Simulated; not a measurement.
Cd27Te26N (charge −1): single-point calculation (part 2 of 2)

Continued. System: Cd27Te26N (defect cell, 54 atoms in the cell, total charge −1). Method: DFT PBE, scalar-relativistic, plane waves, PAW, spin-polarised; cutoff 420 eV, 1×1×1 k-mesh, Gaussian smearing of 0.05 eV, collinear spins. The structure derives from an entry of the Crystallography Open Database.

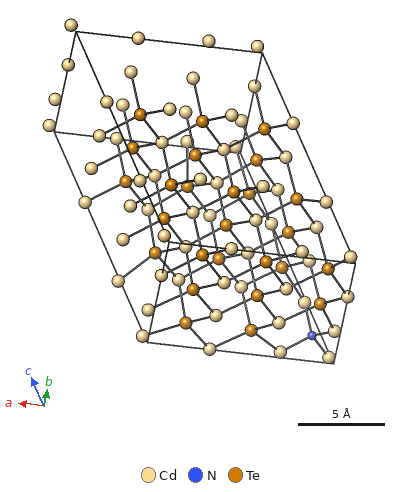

**Figure 1.** The structure as given in the input (ball-and-stick view of the cell of the calculation, seen at an oblique angle). An atom can appear more than once, as a periodic image.

Output, continued:
```
Harris-Foulkes:  -404739.052521 eV  (|F-HF|=1.40e-9)
Internal energy: -404739.052521 eV  (E = F + TS)
E sigma→0 (E₀):  -404739.052521 eV
Fermi energy:    8.071259 eV
--- Per-component energies (eV) ---
  E_band       = -20755.752496
  E_kinetic    = 18493.998752
  E_local      = -143761.480625  (includes V_loc(G=0)·N_el)
  E_nonlocal   = -7106.956895
  E_hartree    = 72456.693253
  E_xc         = -8079.520812
  E_vxc        = -8789.809995  (∫ρ·V_xc dr)
  E_paw        = -231611.605148  (= ΣΔE_a)
  E_vpaw       = -24504.887415  (= ΣTr[D̂ρ^β])
  E_aug_tail   = -0.004689  (compensation charges beyond the density's cutoff)
  E_ewald      = -105130.176359
  E_smearing   = -0.000000  (= −TS)
  E_closure    = 0.000000  (closes the sum)
  E_deformation_potential = -12.866756  (in the stress; not in F)
  Σ components = -404739.052521   (vs F -404739.052521, Δ=0.00e0)
--- Forces (eV/Å), atoms counted from 1 ---
  atom   1  Cd    -0.00092820    -0.00123243    -0.00194293
  atom   2  Cd     0.00242909    -0.01078556     0.03052603
  atom   3  Cd     0.00789439     0.00769407    -0.01691903
  atom   4  Cd     0.00489104     0.00764418     0.00122317
  atom   5  Cd     0.00145514    -0.00540351    -0.00493918
  atom   6  Cd     0.00323372     0.00752417    -0.01485412
  atom   7  Cd     0.00166962    -0.01024368    -0.00065818
  atom   8  Cd     0.00120037    -0.01561496     0.00582809
  atom   9  Cd     0.01308701     0.00125407    -0.00458342
  atom  10  Cd     0.00913399     0.00867945     0.00884432
  atom  11  Cd    -0.00488690    -0.00112414    -0.00396343
  atom  12  Cd     0.00615780     0.00631387    -0.01379796
  atom  13  Cd    -0.00335903    -0.00368225     0.00060677
  atom  14  Cd    -0.00202099    -0.00193140     0.00237959
  atom  15  Cd     0.00450157     0.00881973    -0.00252680
  atom  16  Cd     0.00678598    -0.01261530     0.00416638
  atom  17  Cd     0.00300238    -0.00325919     0.00845467
  atom  18  Cd    -0.00709305     0.00859407     0.00886655
  atom  19  Cd    -0.01153919     0.00134087    -0.00098945
  atom  20  Cd    -0.01232233     0.00371995     0.00586688
  atom  21  Cd     0.00479340     0.01226532    -0.00759663
  atom  22  Cd    -0.01112671     0.00665374     0.00285417
  atom  23  Cd    -0.00067982     0.00627698     0.00545641
  atom  24  Cd     0.00720177    -0.00800338     0.00793408
  atom  25  Cd     0.00112659    -0.00224190     0.00470927
  atom  26  Cd     0.00792029     0.00812894    -0.00702963
  atom  27  Cd    -0.00909071    -0.01049946    -0.00945471
  atom  28  N     -0.03054494    -0.02804102    -0.01058871
  atom  29  Te    -0.01950079    -0.01643632    -0.02638006
  atom  30  Te     0.01107604     0.00862417     0.01157152
  atom  31  Te    -0.02407310    -0.02306916    -0.02592417
  atom  32  Te     0.00096837    -0.00038931     0.00151466
  atom  33  Te     0.01423431     0.01684065    -0.01674173
  atom  34  Te     0.01920611     0.01837876     0.01348544
  atom  35  Te     0.01731951    -0.01249848     0.01300651
  atom  36  Te    -0.00023894    -0.00369026     0.00197841
  atom  37  Te    -0.01648211    -0.01548296    -0.02096408
  atom  38  Te    -0.00370650    -0.00182794     0.00136309
  atom  39  Te     0.01921634     0.01158249    -0.01700209
  atom  40  Te     0.00066290     0.00278615    -0.00090104
  atom  41  Te    -0.00035416    -0.00182205     0.00106637
  atom  42  Te     0.00058661     0.00004608    -0.02017165
  atom  43  Te     0.01788988    -0.01170502     0.00610951
  atom  44  Te     0.00188826    -0.02589418    -0.00079448
  atom  45  Te     0.01851239     0.00030064     0.00193698
  atom  46  Te     0.01705342     0.01505499     0.01087781
  atom  47  Te    -0.02059114     0.01855572     0.01747676
  atom  48  Te    -0.00519219    -0.00108604     0.00231305
  atom  49  Te    -0.01705766     0.01819182     0.01324007
  atom  50  Te    -0.02632178     0.00206592    -0.00065912
  atom  51  Te     0.00142375     0.01960402     0.00208990
  atom  52  Te    -0.00010755     0.00118530     0.00270018
  atom  53  Te     0.00247183     0.00222994     0.02503804
  atom  54  Te    -0.00178501    -0.00178389     0.00589009
  max |Σ_I F_I| component: 8.90e-6 eV/Å
--- Band table (eV) ---
  k-point 0 ↑: bands = ["-94.5359", "-94.5356", "-94.5354", "-94.5354", "-94.5343", "-94.5336", "-94.4825", "-94.4584", "-94.4576", "-94.4575", ... 368 levels left out ..., "-0.1545", "-0.1058", "-0.1047", "-0.1022", "-0.0953", "-0.0930", "-0.0925", "-0.0906", "-0.0675", "-0.0666", "0.1552", "0.1566", "0.1573", "0.1902", "0.1904", "0.1906", "0.1969", "0.1971", "0.2658", "0.2660", "0.2664", "0.5797", "3.5327", "3.5441", "3.5448", "3.5450", "3.5507", "3.5520", "3.5986",
      "3.6017", "3.6071", "3.6783", "3.6802", "3.6809", "4.0422", "4.1031", "4.1049", "4.1074", "4.1614", "4.1627", "4.1633", "4.1719", "4.2233", "4.2241", "4.2457", "4.3909", "4.3959", "4.4015", "5.0729", "5.0733", "5.0763", "5.1087", "5.1092", "5.1109", "5.1168", "5.1192", "5.1206", "5.1207", "5.1276", "5.1277", "6.2006", "6.2028", "6.2056", "6.2555", "6.2582", "6.2604", "6.2655", "6.2659", "6.2666",
      "6.3078", "6.3083", "6.3084", "6.4028", "6.4038", "6.4047", "6.4505", "6.4519", "6.4533", "6.4622", "6.4629", "6.5740", "6.5789", "6.5794", "6.5801", "7.1305", "7.1324", "7.1340", "7.1691", "7.1698", "7.1718", "7.2032", "7.2042", "7.2049", "7.2060", "7.2094", "7.2667", "7.2676", "7.2685", "7.2762", "7.2769", "7.8116", "7.8124", "7.8128", "8.3250", "9.2967", "9.7181", "9.7185", "9.7192", "9.8082",
      "9.8174", "9.8207", "9.8246", "10.4527", "10.4560", "10.4575", "10.4587", "10.4599", "10.5637", "10.5640", "10.6198", "10.7148", "10.7335", "10.7342", "10.7366", "10.8526", "10.8588", "10.8624", "10.9147", "10.9198", "10.9208", "10.9210", "10.9844", "10.9846", "11.0072", "11.0088", "11.0100", "12.2474", "12.2516", "12.2603", "12.4552", "12.4566", "12.4587", "12.8376", "12.8389", "12.8720", "12.8819", "12.8876", "12.9738", "12.9747",
      "12.9749", "13.0119", "13.0131", "13.0376", "13.0427", "13.0431", "13.0456", "13.0691", "13.0699", "13.0748", "13.1001", "13.1024", "13.1050", "13.1064", "13.1087", "13.3145", "13.3151", "13.3163", "13.4323", "13.7199", "13.7351", "13.7510", "14.1444", "14.1520", "14.1590", "14.3816", "14.5029", "14.5826", "14.6019", "14.6042", "14.6051", "14.6939", "14.6975", "14.7334", "14.7387", "14.7402", "14.7425", "14.7546", "14.7630", "14.8161",
      "14.8177", "14.8295", "14.8317", "14.8355", "14.9329", "14.9336", "14.9349", "14.9883", "14.9903", "14.9909", "15.1533"]
  k-point 0 ↓: bands = ["-94.5359", "-94.5356", "-94.5354", "-94.5354", "-94.5343", "-94.5336", "-94.4825", "-94.4584", "-94.4576", "-94.4575", ... 368 levels left out ..., "-0.1545", "-0.1058", "-0.1047", "-0.1022", "-0.0953", "-0.0930", "-0.0925", "-0.0906", "-0.0675", "-0.0666", "0.1552", "0.1566", "0.1573", "0.1902", "0.1904", "0.1906", "0.1969", "0.1971", "0.2658", "0.2660", "0.2664", "0.5797", "3.5327", "3.5441", "3.5448", "3.5450", "3.5507", "3.5520", "3.5986",
      "3.6017", "3.6071", "3.6783", "3.6802", "3.6809", "4.0422", "4.1031", "4.1049", "4.1074", "4.1614", "4.1627", "4.1633", "4.1719", "4.2233", "4.2241", "4.2457", "4.3909", "4.3959", "4.4015", "5.0729", "5.0732", "5.0763", "5.1087", "5.1092", "5.1109", "5.1168", "5.1192", "5.1206", "5.1207", "5.1276", "5.1277", "6.2006", "6.2028", "6.2056", "6.2555", "6.2582", "6.2604", "6.2655", "6.2659", "6.2666",
      "6.3078", "6.3083", "6.3084", "6.4028", "6.4038", "6.4047", "6.4505", "6.4519", "6.4533", "6.4622", "6.4629", "6.5740", "6.5789", "6.5794", "6.5801", "7.1305", "7.1324", "7.1340", "7.1691", "7.1698", "7.1718", "7.2032", "7.2042", "7.2049", "7.2060", "7.2094", "7.2667", "7.2676", "7.2685", "7.2762", "7.2769", "7.8116", "7.8124", "7.8128", "8.3250", "9.2967", "9.7181", "9.7185", "9.7192", "9.8082",
      "9.8174", "9.8207", "9.8246", "10.4527", "10.4560", "10.4575", "10.4587", "10.4599", "10.5637", "10.5640", "10.6198", "10.7148", "10.7335", "10.7342", "10.7366", "10.8526", "10.8588", "10.8624", "10.9147", "10.9198", "10.9208", "10.9210", "10.9844", "10.9846", "11.0072", "11.0088", "11.0100", "12.2474", "12.2516", "12.2603", "12.4552", "12.4566", "12.4587", "12.8376", "12.8389", "12.8720", "12.8819", "12.8876", "12.9738", "12.9747",
      "12.9749", "13.0119", "13.0131", "13.0376", "13.0427", "13.0431", "13.0456", "13.0691", "13.0699", "13.0748", "13.1001", "13.1024", "13.1050", "13.1064", "13.1087", "13.3145", "13.3151", "13.3163", "13.4323", "13.7199", "13.7351", "13.7510", "14.1444", "14.1520", "14.1590", "14.3816", "14.5029", "14.5826", "14.6019", "14.6042", "14.6051", "14.6939", "14.6975", "14.7334", "14.7387", "14.7402", "14.7425", "14.7546", "14.7630", "14.8161",
      "14.8177", "14.8295", "14.8317", "14.8355", "14.9329", "14.9336", "14.9349", "14.9883", "14.9903", "14.9909", "15.1533"]
--- Löwdin populations: 54 sites ---
  site symbol       q [e]    m [muB]
     0     Cd     18.7993     0.0000
     1     Cd     18.7947     0.0000
     2     Cd     18.8252     0.0000
     3     Cd     18.7966     0.0000
     4     Cd     18.8312     0.0000
     5     Cd     18.8322     0.0000
     6     Cd     18.8247     0.0000
     7     Cd     18.8319     0.0000
     8     Cd     18.8251     0.0000
     9     Cd     18.7970     0.0000
    10     Cd     18.8314     0.0000
    11     Cd     18.8322    -0.0000
    12     Cd     18.8313    -0.0000
    13     Cd     18.8264     0.0000
    14     Cd     18.8318     0.0000
    15     Cd     18.8321    -0.0000
    16     Cd     18.8315     0.0000
    17     Cd     18.8238     0.0000
    18     Cd     18.8248     0.0000
    19     Cd     18.8320    -0.0000
    20     Cd     18.8250     0.0000
    21     Cd     18.8320    -0.0000
    22     Cd     18.8314     0.0000
    23     Cd     18.8238     0.0000
    24     Cd     18.8249     0.0000
    25     Cd     18.8237     0.0000
    26     Cd     18.8238     0.0000
    27      N      6.5219    -0.0000
    28     Te     16.9783     0.0000
    29     Te     16.9769     0.0000
    30     Te     16.9775     0.0000
    31     Te     16.9761     0.0000
    32     Te     16.9773     0.0000
    33     Te     16.9767     0.0000
    34     Te     16.9777     0.0000
    35     Te     16.9762    -0.0000
    36     Te     16.9774     0.0000
    37     Te     16.9761     0.0000
    38     Te     16.9773     0.0000
    39     Te     16.9760     0.0000
    40     Te     16.9764     0.0000
    41     Te     16.9863    -0.0000
    42     Te     16.9772     0.0000
    43     Te     16.9864    -0.0000
    44     Te     16.9865    -0.0000
    45     Te     16.9767     0.0000
    46     Te     16.9780     0.0000
    47     Te     16.9763    -0.0000
    48     Te     16.9772     0.0000
    49     Te     16.9864    -0.0000
    50     Te     16.9864    -0.0000
    51     Te     16.9761    -0.0000
    52     Te     16.9865    -0.0000
    53     Te     16.9761    -0.0000
  spilling = 0.006011 (of n_electrons = 962.000000)
--- Bader charges: 54 sites ---
  site symbol  charge [e]  shift [e]    m [muB]
     0     Cd      0.7158     0.0007     0.0000
     1     Cd      0.7167     0.0007     0.0000
     2     Cd      0.5609     0.0013     0.0000
     3     Cd      0.7179     0.0007     0.0000
     4     Cd      0.5365     0.0015     0.0000
     5     Cd      0.5366     0.0014     0.0000
     6     Cd      0.5606     0.0013     0.0000
     7     Cd      0.5368     0.0014     0.0000
     8     Cd      0.5608     0.0013     0.0000
     9     Cd      0.7173     0.0007     0.0000
    10     Cd      0.5366     0.0015     0.0000
    11     Cd      0.5366     0.0014     0.0000
    12     Cd      0.5365     0.0015     0.0000
    13     Cd      0.5391     0.0016     0.0000
    14     Cd      0.5365     0.0014     0.0000
    15     Cd      0.5367     0.0014     0.0000
    16     Cd      0.5367     0.0014     0.0000
    17     Cd      0.5404     0.0016     0.0000
    18     Cd      0.5607     0.0013     0.0000
    19     Cd      0.5368     0.0014     0.0000
    20     Cd      0.5608     0.0013     0.0000
    21     Cd      0.5367     0.0014     0.0000
    22     Cd      0.5367     0.0015     0.0000
    23     Cd      0.5404     0.0016     0.0000
    24     Cd      0.5607     0.0013     0.0000
    25     Cd      0.5402     0.0016     0.0000
    26     Cd      0.5405     0.0016     0.0000
    27      N     -1.2877     0.0018     0.0000
    28     Te     -0.5867     0.0011     0.0000
    29     Te     -0.5874     0.0011     0.0000
    30     Te     -0.5865     0.0011     0.0000
    31     Te     -0.5707     0.0015     0.0000
    32     Te     -0.5869     0.0011     0.0000
    33     Te     -0.5869     0.0011     0.0000
    34     Te     -0.5861     0.0011     0.0000
    35     Te     -0.5718     0.0015     0.0000
    36     Te     -0.5865     0.0011     0.0000
    37     Te     -0.5707     0.0015     0.0000
    38     Te     -0.5871     0.0011     0.0000
    39     Te     -0.5707     0.0015     0.0000
    40     Te     -0.5710     0.0015     0.0000
    41     Te     -0.5788     0.0014     0.0000
    42     Te     -0.5867     0.0011     0.0000
    43     Te     -0.5788     0.0014     0.0000
    44     Te     -0.5793     0.0014     0.0000
    45     Te     -0.5867     0.0011     0.0000
    46     Te     -0.5866     0.0011     0.0000
    47     Te     -0.5719     0.0015     0.0000
    48     Te     -0.5865     0.0011     0.0000
    49     Te     -0.5788     0.0014     0.0000
    50     Te     -0.5791     0.0014     0.0000
    51     Te     -0.5715     0.0015     0.0000
    52     Te     -0.5792     0.0014     0.0000
    53     Te     -0.5718     0.0015     0.0000
  estimated error of the sums over rays = 3.6e-4 e
```

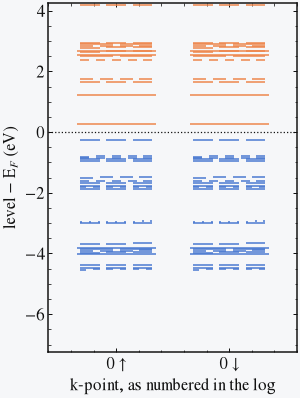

**Figure 2.** Kohn–Sham levels near the Fermi level (dotted) at the few k-points that the log prints; levels within 0.02 eV of each other stand side by side. Among these points the highest filled and lowest empty levels are 0.51 eV apart, which is the gap on the mesh.

Key numbers:

| quantity | value |
| --- | --- |
| outcome | converged |
| electrons treated | 962 |
| free energy | −404739.0525 eV |
| Fermi energy | 8.071 eV |
| gap on the k-point mesh | 0.51 eV |
| net moment of the cell | 0.00 μB |
| integrated absolute moment | 0.00 μB |
| largest force (length of the vector) | 0.043 eV/Å |
| wall time | 1.8 min (CPU time 14 min) |
| peak memory | 5.1 GiB |

Remarks:

Warnings of the run: starting moments were lost or changed. The cell is charged and computed with a neutralising background, so its energy and pressure depend on the cell and aren't those of a real crystal.

Hardware used: 8 threads of Arm Neoverse V2. The host was shared with other jobs. The program was a development build.
